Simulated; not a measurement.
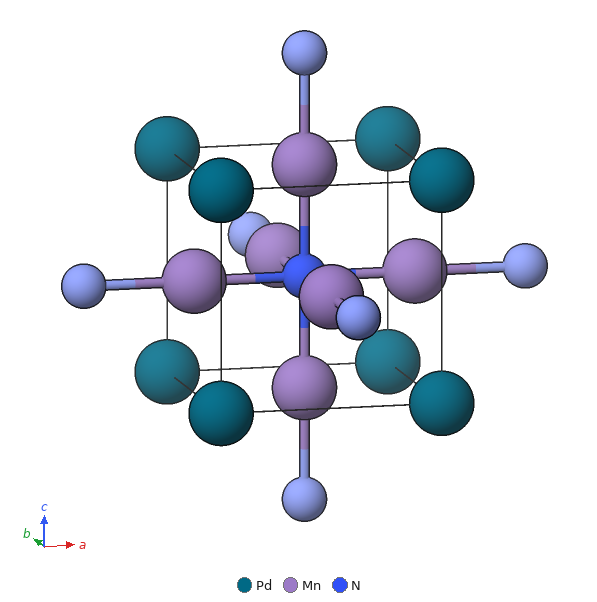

Drawn in the ball-and-stick manner and seen slightly off an axis. Thin lines show the simulation cell, with boundary atoms drawn in all their periodic places. The first bonded neighbours in the surrounding cells are also shown, in fainter colours.

```
CELL_PARAMETERS angstrom
4.02200 0.00000 0.00000
0.00000 4.02200 0.00000
0.00000 0.00000 4.02200
ATOMIC_POSITIONS crystal
Pd 0.00000 0.00000 0.00000
Mn 0.00000 0.50000 0.50000
Mn 0.50000 0.00000 0.50000
Mn 0.50000 0.50000 0.00000
N 0.50000 0.50000 0.50000
```

The calculation used DFT, PAW plane waves, LDA+U, spin-orbit, with a basis cut at 420 eV, k-points on a 5×5×5 grid, Fermi-Dirac smearing of 0.1 eV, U_eff = 4.58 eV on Mn d, spinor wavefunctions. The state is non-collinear with no net moment.

Q: Give the Bader charge of each element.

A: Mn +0.89 e; Pd -1.08 e; N -1.59 e.

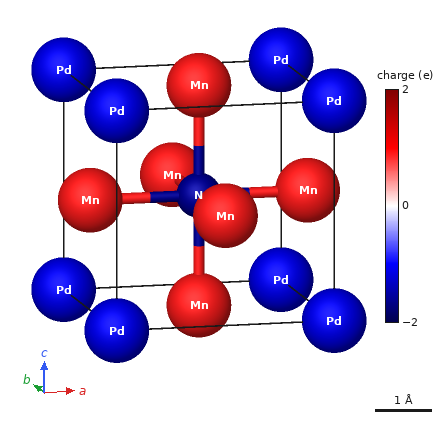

The atoms coloured by those charges.

Where the cell comes from: a structure as deposited in the Crystallography Open Database, scaled to 103.3 % of the listed volume. No relaxation was applied. It was run through an electronic-structure code as a DFT input.

Timing: the run behind this (5 atoms in its input) took 3.8 min (wall time) on 2 threads (processor not recorded). The program was a development build.
